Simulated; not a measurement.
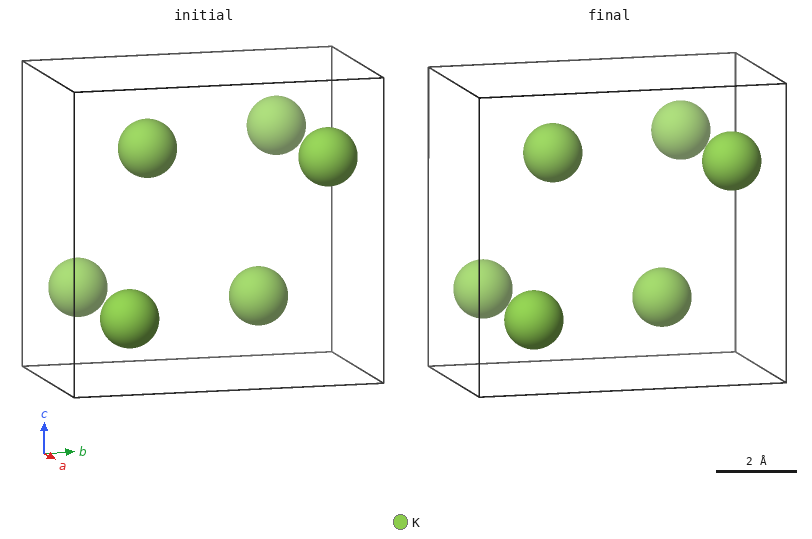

The structure of a crystal of K (set up in Cmcm) before (left) and after (right) a relaxation, at one scale.

Style: ball-and-stick. Shown: the conventional cell (2 times the calculation's cell), slightly off an axis. Lengths and directions refer to the drawn axes.

The calculation used DFT PBE, scalar-relativistic, plane waves, PAW. (plane-wave cutoff 420 eV; k-point mesh 10 × 10 × 6; occupations gaussian; smearing width 0.1 eV; no spin polarisation; cell and atoms relaxed; force threshold 0.005 eV/Å; at most 80 steps)

**Describe what moved and what it gained.**

After 2 accepted moves (3 points after the start) the energy has fallen by 1.5 meV per atom. The largest force component goes from 0.0018 to 0.0028 eV/Å. The pressure goes from −0.14 to 0.02 GPa. At 1 point the geometry stayed and the basis and grid were re-selected for the new cell (energy shift of less than 0.05 meV per atom at most each time). The largest moves relative to the cell, 0.013 Å, are those of K atoms. The drawn cell changes as follows: a 4.876 → 4.793 Å (−1.7 %), b 8.095 → 8.034 Å (−0.8 %), c 7.812 → 7.653 Å (−2.0 %); the volume changes by −4.4 %. The space group stays Cmcm (No. 63). The run took roughly 50 core-seconds on a shared host.
